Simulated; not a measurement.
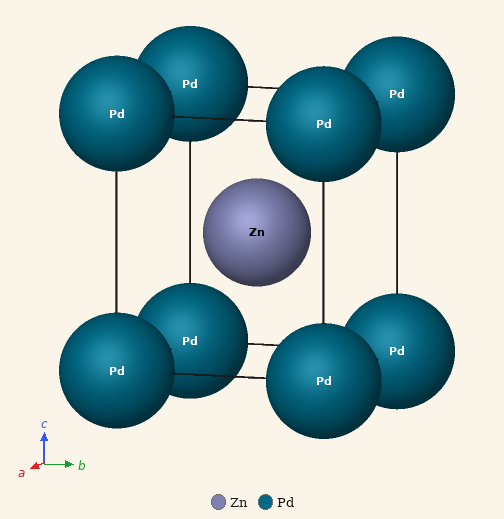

Structure drawing (spheres-only), viewed slightly off an axis. The conventional unit cell is outlined; an atom on or near a face, edge or corner is repeated at each equivalent position.

Determine the stoichiometry.

ZnPd. The cell holds 1 Zn, 1 Pd, counting shared atoms by their share.

State the lattice type.

Primitive tetragonal.

Determine the space group.

P4/mmm (No. 123), with Zn on 1d and Pd on 1a.

Provenance: a structure listed in the Materials Project. It was relaxed with DFT PBE, scalar-relativistic, plane waves, PAW under a constraint or pressure on the cell, so some stress remains.

Run time: the run behind this (2 atoms in its input) took 29 s of wall time on one thread (processor not recorded). The program was a development build.
